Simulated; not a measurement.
Consider this structure.

```xyz
4
Lattice="4.0503 0.0000 0.0000 -2.0251 3.5076 0.0000 0.0000 0.0000 6.6738" Properties=species:S:1:pos:R:3 pbc="T T T"
Ga    0.0000    2.3384    0.0061
Ga    2.0251    1.1692    3.3431
As    0.0000    2.3384    2.5032
As    2.0251    1.1692    5.8401
```

Question: Describe what this structure looks like.

Answer: The solid is GaAs. It is primitive hexagonal, space group P6_3mc (No. 186). In terms of structure types, this is wurtzite. Counting shared atoms by their share gives 2 Ga, 2 As, or 4 atoms. The polyhedra are GaAs4 tetrahedra; they share corners. The coordination shell of Ga holds four As in a tetrahedral arrangement at 2.48 to 2.50 Å. Each As atom has four Ga in a tetrahedral arrangement at 2.48 to 2.50 Å around it. The bonds build a three-dimensional framework.

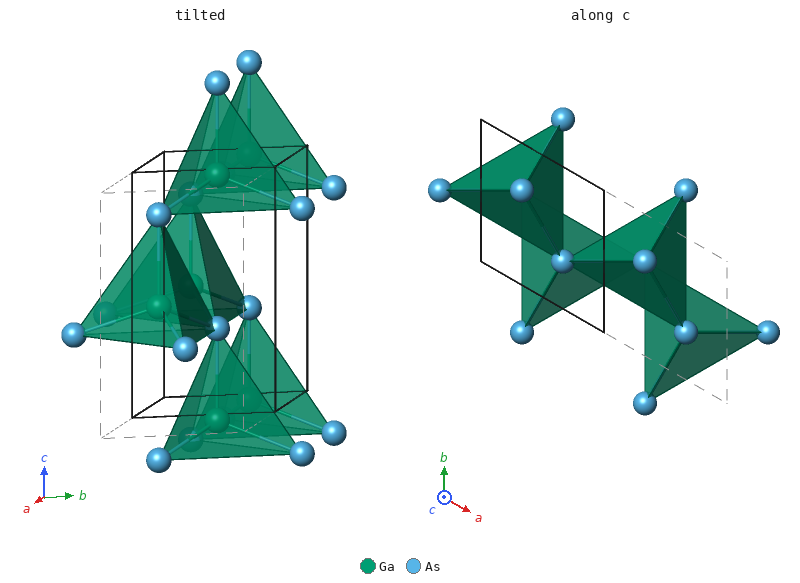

We look at a polyhedral model of the crystal slightly off an axis and along the c axis. A 2×1×1 array of cells is drawn; the conventional unit cell has the solid edges. Some neighbours outside the box are added.

Origin of the cell: a structure listed in the Materials Project. The final geometry of a relaxation with the program, DFT PBE, scalar-relativistic, plane waves, PAW is shown.

A run of the PBE cell relaxation behind this (4 atoms in its input) took 19 s of wall time on 4 threads of AMD EPYC 7R43 (Zen 3), with a peak memory of 0.66 GiB. The command was `dft run input.yaml --threads 4 --pin off --max-ram 12288MiB --backend cpu --events-out ev --progress --plain --runs-dir out`. The host was shared with other jobs. The program was a development build.
